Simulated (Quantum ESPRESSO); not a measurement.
Single-point calculation of PtSe$_{2}$ (part 1 of 2)

PtSe$_{2}$ (P-3m1, 3 atoms in the cell), computed with Kohn-Sham DFT of a periodic cell, PBEsol, PseudoDojo 0.4.1 SR PBEsol standard, no spin polarisation (Quantum ESPRESSO 7.5).

The structure derives from an entry of the Crystallography Open Database. The volume is scaled by 0.94.

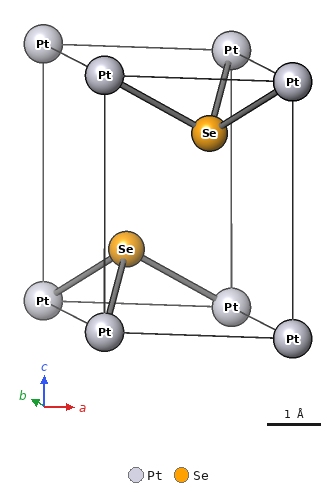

Figure 1. The structure (ball-and-stick view of the cell of the calculation, seen slightly off an axis). Near neighbours in the crystal (not all of them lie inside the picture): Pt has 6 Se at 2.44 Å; Se has 3 Pt at 2.44 Å.

### Key numbers

| quantity | value |
| --- | --- |
| outcome | converged |
| space group (tolerance 0.01 Å) | P-3m1 (164) |
| electrons treated | 50 |
| free energy | −10144.7965 eV |
| Fermi energy | 15.052 eV |
| gap on the k-point mesh | none (metallic) |
| pressure | 11.85 GPa |
| largest force (length of the vector) | 1.205 eV/Å |
| hardware | 1 thread of Arm Neoverse V1, 24 GiB of memory available, shared host |
| wall time | 2.2 min |
| peak memory | 0.2 GiB |

Spin–orbit coupling is left out, which matters for Pt. The cell is under a pressure of 11.9 GPa at this level, so it is not at its volume of zero pressure.

### The input
```
&CONTROL
  calculation = 'scf'
  prefix = 'pwscf'
  outdir = './tmp'
  pseudo_dir = './pseudo'
  tprnfor = .true.
  tstress = .true.
  disk_io = 'nowf'
/
&SYSTEM
  ibrav = 0
  nat = 3
  ntyp = 2
  ecutwfc = 86
  nbnd = 34
  occupations = 'smearing'
  smearing = 'fd'
  degauss = 0.00367493
/
&ELECTRONS
  conv_thr = 6d-10
  electron_maxstep = 120
  mixing_beta = 0.5
/
ATOMIC_SPECIES
Pt   195.0840 Pt.upf
Se    78.9710 Se.upf
CELL_PARAMETERS angstrom
   3.6479786689    0.0000000000    0.0000000000
  -1.8239893344    3.1592421997    0.0000000000
   0.0000000000    0.0000000000    4.9586648823
ATOMIC_POSITIONS crystal
Pt     0.0000000000    0.0000000000    0.0000000000
Se     0.6666666667    0.3333333333    0.7500000000
Se     0.3333333333    0.6666666667    0.2500000000
K_POINTS automatic
8 8 5 0 0 0
```

Run as:
```bash
OMP_NUM_THREADS=1 pw.x -in pw.in > pw.out
```

### Log
```
This program is part of the open-source Quantum ESPRESSO suite
     for quantum simulation of materials; please cite
         "P. Giannozzi et al., J. Phys.:Condens. Matter 21 395502 (2009);
         "P. Giannozzi et al., J. Phys.:Condens. Matter 29 465901 (2017);
         "P. Giannozzi et al., J. Chem. Phys. 152 154105 (2020);
          URL
     in publications or presentations arising from this work. More details at

     Message from routine setup:
     using ibrav=0 with symmetry is DISCOURAGED, use correct ibrav instead

     G-vector sticks info
     --------------------
     sticks:   dense  smooth     PW     G-vecs:    dense   smooth      PW
     Sum        1135    1135    313                41617    41617    6317

     Using Slab Decomposition

     bravais-lattice index     =            0
     lattice parameter (alat)  =       6.8937  a.u.
     unit-cell volume          =     385.6529 (a.u.)^3
     number of atoms/cell      =            3
     number of atomic types    =            2
     number of electrons       =        50.00
     number of Kohn-Sham states=           34
     kinetic-energy cutoff     =      86.0000  Ry
     charge density cutoff     =     344.0000  Ry
     scf convergence threshold =      6.0E-10
     mixing beta               =       0.5000
     number of iterations used =            8  plain     mixing
     Exchange-correlation= PBESOL
                           (   1   4  10   8   0   0   0)

     celldm(1)=   6.893681  celldm(2)=   0.000000  celldm(3)=   0.000000
     celldm(4)=   0.000000  celldm(5)=   0.000000  celldm(6)=   0.000000

     crystal axes: (cart. coord. in units of alat)
               a(1) = (   1.000000   0.000000   0.000000 )
               a(2) = (  -0.500000   0.866025   0.000000 )
               a(3) = (   0.000000   0.000000   1.359291 )

     reciprocal axes: (cart. coord. in units 2 pi/alat)
               b(1) = (  1.000000  0.577350 -0.000000 )
               b(2) = (  0.000000  1.154701  0.000000 )
               b(3) = (  0.000000 -0.000000  0.735678 )

     PseudoPot. # 1 for Pt read from file:
     Pt.upf
     Pseudo is Norm-conserving + core correction, Zval = 18.0
     Generated using ONCVPSP code by D. R. Hamann
     Using radial grid of 1358 points,  8 beta functions with:
                l(1) =   0
                l(2) =   0
                l(3) =   1
                l(4) =   1
                l(5) =   2
                l(6) =   2
                l(7) =   3
                l(8) =   3

     PseudoPot. # 2 for Se read from file:
     Se.upf
     Pseudo is Norm-conserving + core correction, Zval = 16.0
     Generated using ONCVPSP code by D. R. Hamann
     Using radial grid of 1198 points,  6 beta functions with:
                l(1) =   0
                l(2) =   0
                l(3) =   1
                l(4) =   1
                l(5) =   2
                l(6) =   2

     atomic species   valence    mass     pseudopotential
     Pt               18.00   195.08400     Pt( 1.00)
     Se               16.00    78.97100     Se( 1.00)

     12 Sym. Ops., with inversion, found

   Cartesian axes

     site n.     atom                  positions (alat units)
         1        Pt     tau(   1) = (   0.0000000   0.0000000   0.0000000  )
         2        Se     tau(   2) = (   0.5000000   0.2886751   1.0194683  )
         3        Se     tau(   3) = (  -0.0000000   0.5773503   0.3398228  )

     number of k points=    40  Fermi-Dirac smearing, width (Ry)=  0.0037
                       cart. coord. in units 2pi/alat
        k(    1) = (   0.0000000   0.0000000   0.0000000), wk =   0.0062500
        k(    2) = (   0.0000000   0.0000000   0.1471355), wk =   0.0125000
        k(    3) = (   0.0000000   0.0000000   0.2942710), wk =   0.0125000
        k(    4) = (   0.0000000   0.1443376   0.0000000), wk =   0.0375000
        k(    5) = (   0.0000000   0.1443376   0.1471355), wk =   0.0375000
        k(    6) = (   0.0000000   0.1443376   0.2942710), wk =   0.0375000
        k(    7) = (   0.0000000   0.2886751   0.0000000), wk =   0.0375000
        k(    8) = (   0.0000000   0.2886751   0.1471355), wk =   0.0375000
        k(    9) = (   0.0000000   0.2886751   0.2942710), wk =   0.0375000
        k(   10) = (   0.0000000   0.4330127   0.0000000), wk =   0.0375000
        k(   11) = (   0.0000000   0.4330127   0.1471355), wk =   0.0375000
        k(   12) = (   0.0000000   0.4330127   0.2942710), wk =   0.0375000
        k(   13) = (   0.0000000  -0.5773503   0.0000000), wk =   0.0187500
        k(   14) = (   0.0000000  -0.5773503   0.1471355), wk =   0.0375000
        k(   15) = (   0.0000000  -0.5773503   0.2942710), wk =   0.0375000
        k(   16) = (   0.1250000   0.2165064   0.0000000), wk =   0.0375000
        k(   17) = (   0.1250000   0.2165064   0.1471355), wk =   0.0750000
        k(   18) = (   0.1250000   0.2165064   0.2942710), wk =   0.0750000
        k(   19) = (   0.1250000   0.3608439   0.0000000), wk =   0.0750000
        k(   20) = (   0.1250000   0.3608439   0.1471355), wk =   0.0750000
        k(   21) = (   0.1250000   0.3608439   0.2942710), wk =   0.0750000
        k(   22) = (   0.1250000   0.5051815   0.0000000), wk =   0.0750000
        k(   23) = (   0.1250000   0.5051815   0.1471355), wk =   0.0750000
        k(   24) = (   0.1250000   0.5051815   0.2942710), wk =   0.0750000
        k(   25) = (   0.2500000   0.4330127   0.0000000), wk =   0.0375000
        k(   26) = (   0.2500000   0.4330127   0.1471355), wk =   0.0750000
        k(   27) = (   0.2500000   0.4330127   0.2942710), wk =   0.0750000
        k(   28) = (   0.2500000   0.5773503   0.0000000), wk =   0.0375000
        k(   29) = (   0.2500000   0.5773503   0.1471355), wk =   0.0750000
        k(   30) = (   0.2500000   0.5773503   0.2942710), wk =   0.0750000
        k(   31) = (   0.0000000   0.1443376  -0.1471355), wk =   0.0375000
        k(   32) = (   0.0000000   0.1443376  -0.2942710), wk =   0.0375000
        k(   33) = (   0.0000000   0.2886751  -0.1471355), wk =   0.0375000
        k(   34) = (   0.0000000   0.2886751  -0.2942710), wk =   0.0375000
        k(   35) = (   0.0000000   0.4330127  -0.1471355), wk =   0.0375000
        k(   36) = (   0.0000000   0.4330127  -0.2942710), wk =   0.0375000
        k(   37) = (  -0.1250000   0.3608439  -0.1471355), wk =   0.0750000
        k(   38) = (  -0.1250000   0.3608439  -0.2942710), wk =   0.0750000
        k(   39) = (  -0.1250000   0.5051815  -0.1471355), wk =   0.0750000
        k(   40) = (  -0.1250000   0.5051815  -0.2942710), wk =   0.0750000

     Dense  grid:    41617 G-vectors     FFT dimensions: (  45,  45,  60)

     Initial potential from superposition of free atoms

     starting charge      49.9997, renormalised to      50.0000
     Starting wfcs are   28 randomized atomic wfcs +    6 random wfcs

     Self-consistent Calculation

     iteration #  1     ecut=    86.00 Ry     beta= 0.50
     Davidson diagonalization with overlap
     ethr =  1.00E-02,  avg # of iterations =  5.7

     Threshold (ethr) on eigenvalues was too large:
     Diagonalizing with lowered threshold

     Davidson diagonalization with overlap
     ethr =  5.95E-04,  avg # of iterations =  1.2

     total energy              =    -745.49966579 Ry
     estimated scf accuracy    <       0.29534833 Ry

     iteration #  2     ecut=    86.00 Ry     beta= 0.50
     Davidson diagonalization with overlap
     ethr =  5.91E-04,  avg # of iterations =  2.3

     total energy              =    -745.55637093 Ry
     estimated scf accuracy    <       0.45818419 Ry

     iteration #  3     ecut=    86.00 Ry     beta= 0.50
     Davidson diagonalization with overlap
     ethr =  5.91E-04,  avg # of iterations =  2.0

     total energy              =    -745.62843507 Ry
     estimated scf accuracy    <       0.00420515 Ry

     iteration #  4     ecut=    86.00 Ry     beta= 0.50
     Davidson diagonalization with overlap
     ethr =  8.41E-06,  avg # of iterations =  4.8

     total energy              =    -745.62874596 Ry
     estimated scf accuracy    <       0.00058797 Ry

     iteration #  5     ecut=    86.00 Ry     beta= 0.50
     Davidson diagonalization with overlap
     ethr =  1.18E-06,  avg # of iterations =  3.1

     total energy              =    -745.62878632 Ry
     estimated scf accuracy    <       0.00001858 Ry

     iteration #  6     ecut=    86.00 Ry     beta= 0.50
     Davidson diagonalization with overlap
     ethr =  3.72E-08,  avg # of iterations =  2.9

     total energy              =    -745.62879119 Ry
     estimated scf accuracy    <       0.00000248 Ry

     iteration #  7     ecut=    86.00 Ry     beta= 0.50
     Davidson diagonalization with overlap
     ethr =  4.96E-09,  avg # of iterations =  2.0

     total energy              =    -745.62879169 Ry
     estimated scf accuracy    <       0.00000006 Ry

     iteration #  8     ecut=    86.00 Ry     beta= 0.50
     Davidson diagonalization with overlap
     ethr =  1.14E-10,  avg # of iterations =  3.5

     total energy              =    -745.62879171 Ry
     estimated scf accuracy    <          4.7E-09 Ry

     iteration #  9     ecut=    86.00 Ry     beta= 0.50
     Davidson diagonalization with overlap
     ethr =  9.35E-12,  avg # of iterations =  2.2

     End of self-consistent calculation

          k = 0.0000 0.0000 0.0000 (  5265 PWs)   bands (ev):

   -84.9817 -39.1433 -39.1433 -39.0513 -33.7715 -33.7715 -33.7682 -33.7682
   -33.7466 -33.7466 -33.7396 -33.7396 -33.7331 -33.7327  -1.3414   1.8891
     7.2008   7.9487   7.9487  10.5869  10.5869  12.2207  13.8542  13.8542
    15.4240  16.5537  16.5537  18.3507  19.5413  22.2125  22.2125  26.9691
    27.5094  27.5693

          k = 0.0000 0.0000 0.1471 (  5176 PWs)   bands (ev):

   -84.9817 -39.1433 -39.1433 -39.0514 -33.7714 -33.7714 -33.7682 -33.7682
   -33.7461 -33.7461 -33.7401 -33.7401 -33.7332 -33.7326  -1.1841   1.4741
     7.7944   7.9674   7.9674  10.5734  10.5734  12.1683  13.6739  13.6739
    14.5846  16.8786  16.8786  18.6605  20.4121  22.0969  22.0969  25.7287
    25.9479  25.9479

          k = 0.0000 0.0000 0.2943 (  5194 PWs)   bands (ev):

   -84.9817 -39.1433 -39.1433 -39.0514 -33.7714 -33.7714 -33.7683 -33.7683
   -33.7450 -33.7450 -33.7412 -33.7412 -33.7333 -33.7325  -0.8203   0.7657
     7.9981   7.9981   8.9050  10.5534  10.5534  11.8839  13.4225  13.4225
    13.4816  17.4237  17.4237  19.4611  21.4990  21.7808  21.7808  24.1068
    25.0224  25.0228

          k = 0.0000 0.1443 0.0000 (  5191 PWs)   bands (ev):

   -84.9817 -39.1452 -39.1438 -39.0512 -33.7713 -33.7711 -33.7687 -33.7683
   -33.7462 -33.7459 -33.7404 -33.7397 -33.7330 -33.7327  -1.1458   1.7880
     7.4214   8.0724   8.0924  10.3215  10.4636  11.8602  13.2912  13.6684
    14.9033  16.2804  16.6075  19.4861  20.5031  21.8086  22.8310  24.8001
    25.6410  25.6614

          k = 0.0000 0.1443 0.1471 (  5180 PWs)   bands (ev):

   -84.9817 -39.1452 -39.1438 -39.0512 -33.7714 -33.7710 -33.7688 -33.7683
   -33.7461 -33.7452 -33.7412 -33.7398 -33.7331 -33.7326  -0.9944   1.4393
     7.5999   8.0577   8.4207  10.2306  10.4710  11.8262  12.9821  13.8799
    15.0943  16.1942  16.2644  19.5504  20.4191  22.2625  23.3021  23.6287
    25.4293  26.3721

          k = 0.0000 0.1443 0.2943 (  5190 PWs)   bands (ev):

   -84.9817 -39.1452 -39.1438 -39.0513 -33.7713 -33.7710 -33.7688 -33.7683
   -33.7451 -33.7443 -33.7421 -33.7408 -33.7332 -33.7325  -0.6346   0.7923
     7.7961   8.0914   9.0754  10.2107  10.4267  11.8730  12.5462  13.6572
    14.5213  16.4390  16.6039  19.8497  20.8482  22.6549  22.8805  22.9978
    24.9923  25.4566

          k = 0.0000 0.2887 0.0000 (  5176 PWs)   bands (ev):

   -84.9816 -39.1500 -39.1452 -39.0509 -33.7708 -33.7702 -33.7699 -33.7686
   -33.7453 -33.7446 -33.7420 -33.7403 -33.7328 -33.7326  -0.6037   1.5380
     7.9651   8.3710   8.4865   9.3670  10.2967  11.2348  12.6990  13.0229
    13.6276  16.3650  16.9432  19.6893  21.6919  22.8012  23.1601  23.3946
    24.7911  25.2160

          k = 0.0000 0.2887 0.1471 (  5184 PWs)   bands (ev):

   -84.9816 -39.1500 -39.1452 -39.0510 -33.7710 -33.7701 -33.7700 -33.7685
   -33.7455 -33.7442 -33.7425 -33.7399 -33.7328 -33.7326  -0.4868   1.3670
     7.5409   8.3047   8.9487   9.2316  10.3589  11.2577  13.0380  13.3714
    14.7450  15.2302  16.1856  19.1733  20.8194  22.7224  24.2711  24.6875
    25.3449  25.6728

          k = 0.0000 0.2887 0.2943 (  5198 PWs)   bands (ev):

   -84.9816 -39.1500 -39.1452 -39.0510 -33.7710 -33.7702 -33.7698 -33.7685
   -33.7448 -33.7436 -33.7432 -33.7407 -33.7329 -33.7325  -0.1574   0.8864
     7.5316   8.3120   8.7252   9.7913  10.3122  11.3377  13.4276  13.5416
    14.0449  15.3449  15.9444  19.0788  20.9108  22.7111  24.6193  24.6560
    25.3979  25.6199

          k = 0.0000 0.4330 0.0000 (  5208 PWs)   bands (ev):

   -84.9815 -39.1547 -39.1465 -39.0507 -33.7712 -33.7703 -33.7692 -33.7688
   -33.7451 -33.7442 -33.7418 -33.7410 -33.7327 -33.7325   0.1306   1.2186
     7.6006   8.6183   8.8710   9.5471  10.4814  10.9677  11.9830  12.0928
    12.5025  15.9174  17.3844  19.7160  21.2435  22.2528  22.5800  24.6480
    26.6415  27.1606

          k = 0.0000 0.4330 0.1471 (  5190 PWs)   bands (ev):

   -84.9815 -39.1547 -39.1465 -39.0507 -33.7712 -33.7706 -33.7692 -33.7687
   -33.7452 -33.7446 -33.7418 -33.7405 -33.7326 -33.7326   0.1479   1.2652
     7.2253   8.3697   8.5077   9.9655  10.6156  11.0713  12.1971  12.3143
    13.5403  15.3257  16.6439  19.2730  20.0422  23.4716  24.2557  24.7100
    25.9941  27.5217

          k = 0.0000 0.4330 0.2943 (  5185 PWs)   bands (ev):
```
